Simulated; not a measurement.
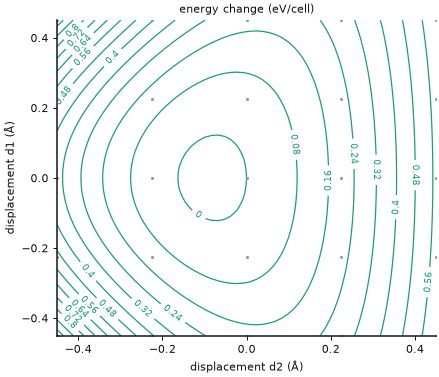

The plot gives the computed map of the energy change over displacement d2 and displacement d1.

How it was computed, with an electronic-structure code: one atom of a crystal moved over a plane, all else fixed, by plane-wave density functional theory with PAW datasets, free energies less that of the undisturbed cell, pressure positive in compression. Level: PBEsol, no spin polarisation.

Q: For which of these solids was it computed?
A. MgBr₂, P-3m1 (No. 164), 26.2 Å³/atom, moved atom 2, direction 1 [1.0, 0.0, 0.0], direction 2 [0.0, 0.0, 1.0]
B. Na, P6_3/mmc (No. 194), 37.8 Å³/atom, moved atom 1, direction 1 [0.0, 1.0, 0.0], direction 2 [0.0, 0.0, 1.0]
C. Mg, P6_3/mmc (No. 194), 23.2 Å³/atom, moved atom 1, direction 1 [1.0, 0.0, 0.0], direction 2 [0.0, 1.0, 0.0]

A: A, MgBr₂: energy change from 0.00 eV/cell to 1.01 eV/cell. The others give: Na, energy change from 0.0000 eV/cell to 0.0903 eV/cell; Mg, energy change from 0.0000 eV/cell to 0.1585 eV/cell.

For Mg, limits of the calculation: reference crystal is not relaxed.

For MgBr₂, limits of the calculation: reference crystal is not relaxed.

For Na, limits of the calculation: reference crystal is not relaxed.

Run times: 45 of the runs behind this (PBEsol single point; inputs of 2 to 3 atoms) needed 2.7 to 38 s of wall time each (median 14 s), on one thread of Arm Neoverse V1. Launch command: `dft run input.yaml --threads 1 --pin off --max-ram 2560MiB --backend cpu --events-out ev --progress --plain --runs-dir out`. The hosts were shared with other jobs. The program was a development build.
